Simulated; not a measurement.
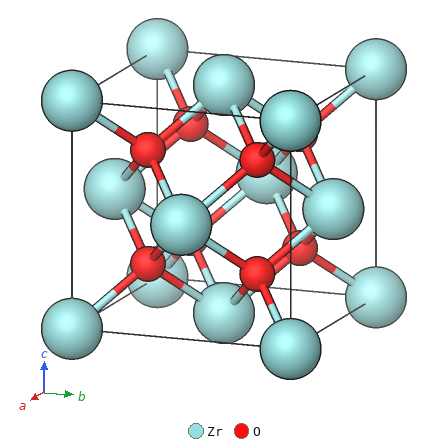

System: ZrO₂, space group Fm-3m (No. 225). The picture shows the conventional cell.

Starting cell:
```
CELL_PARAMETERS angstrom
0.00000 2.54507 2.54507
2.54507 0.00000 2.54507
2.54507 2.54507 0.00000
ATOMIC_POSITIONS crystal
Zr 0.00000 0.00000 0.00000
O 0.75000 0.75000 0.75000
O 0.25000 0.25000 0.25000
```

Calculation: plane-wave DFT, no spin polarisation; energies at scaled volumes of the given cell, shape and fractions fixed, counted from the fit's minimum, third-order Birch-Murnaghan fit. Level: rPW86-PBE with rVV10.

```tsv
setting	value
k mesh	9×9×9
occupations	Fermi–Dirac
smearing width	0.05 eV
potentials	built-in PAW
wave cutoff	420 eV
density cutoff	2100 eV
```

Predict the energy and pressure against volume. The volume takes the values 10.33, 10.55, 10.77, 10.99, 11.21, 11.43, 11.65 Å³/atom.

A third-order Birch–Murnaghan fit gives V0 = 11.33 Å³/atom, B0 = 235 GPa and B′ = 4.3. The energy is 75.75 meV/atom at volume 10.33 Å³/atom and 6.34 meV/atom at 11.65 Å³/atom; the lowest computed point is at volume 11.43 Å³/atom (0.67 meV/atom), in a single well. The pressure falls from 26.33 GPa at volume 10.33 Å³/atom to −6.21 GPa at 11.65 Å³/atom, and changes sign near 11.33 Å³/atom.

```csv
volume (Å³/atom),energy (meV/atom),pressure (GPa)
10.33,75.75,26.33
10.55,44.34,19.45
10.77,22.02,13.23
10.99,7.79,7.61
11.21,0.91,2.53
11.43,0.67,-2.06
11.65,6.34,-6.21
```

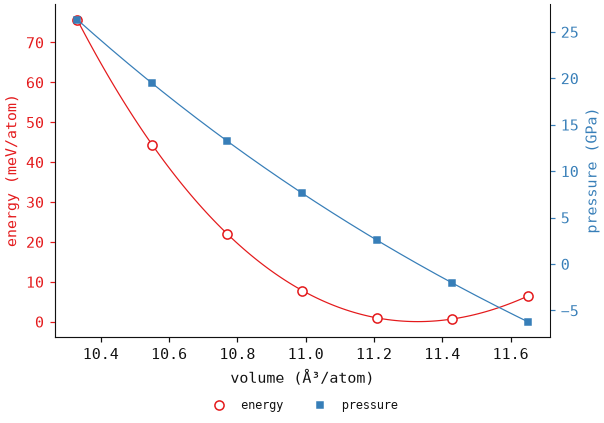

Caveats: the functional was run on potentials made for another functional.

Timing: the run behind this (3 atoms in its input) took 8.5 s (wall time) on 2 threads of Arm Neoverse V1. The host was shared with other jobs. The program was a development build.
